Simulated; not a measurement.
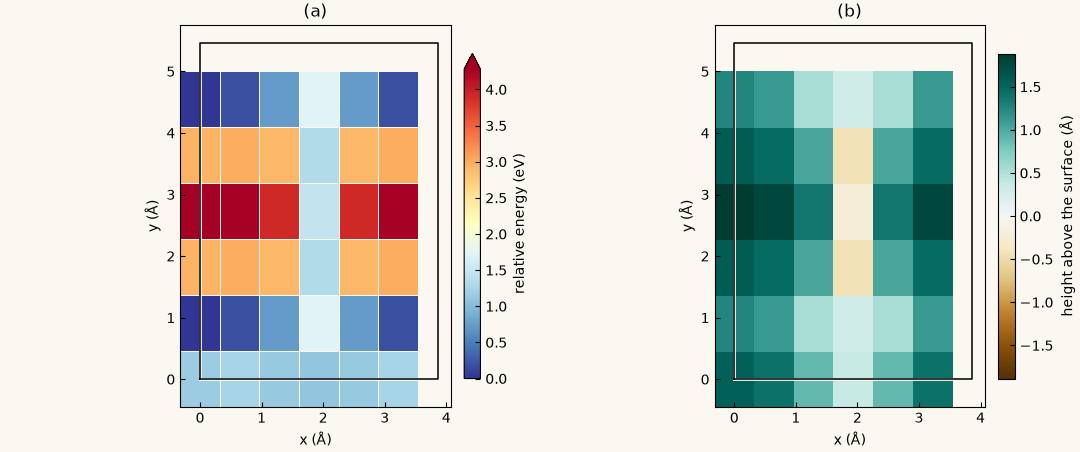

N on an InP(110) slab cut from the Fm-3m phase (8 atoms of substrate and one adsorbate in a 1 × 1 cell). One N atom a 1 × 1 cell is placed over a mesh of places on the rigid (1 1 0) surface, and only its height is relaxed. Places are given modulo a cell vector. The map is drawn in real space over the plane of the surface. The grid has 6 × 6 points. Energies are in eV, from the lowest grid point. At some places the adsorbate sinks to or below the level of the top layer. With one adsorbate in each 1 × 1 cell, its nearest image is 3.9 Å away, so neighbouring adsorbates interact. Level of theory: DFT PBEsol, scalar-relativistic, plane waves, PAW.

Panel (a) is the energy; panel (b) is the computed height above the surface, in Å.

The picture shows one coloured cell a grid point, the outline of one cell of the plane, one colour for all values above the top of the scale.

Q: How does the height above the surface vary over the map, and what is it at the lowest grid point?

A: It runs from −0.43 Å at a place at or below the level of the top layer, (3/6, 2/6) of the cell vectors to 1.88 Å at the top site over a surface In atom, (0/6, 3/6) of the cell vectors. At the lowest grid point, (0/6, 1/6) of the cell vectors [nearest 1 P at 1.56 Å], it is 1.26 Å.

```
place along a₂ ↓, place along a₁ →   0/6   1/6   2/6    3/6   4/6   5/6
                               5/6  1.26  1.11  0.54   0.30  0.54  1.11
                               4/6  1.58  1.46  1.03  −0.43  1.03  1.46
                               3/6  1.88  1.78  1.37  −0.23  1.37  1.78
                               2/6  1.58  1.46  1.03  −0.43  1.03  1.46
                               1/6  1.26  1.11  0.54   0.30  0.54  1.11
                               0/6  1.55  1.42  0.90   0.37  0.90  1.42
```
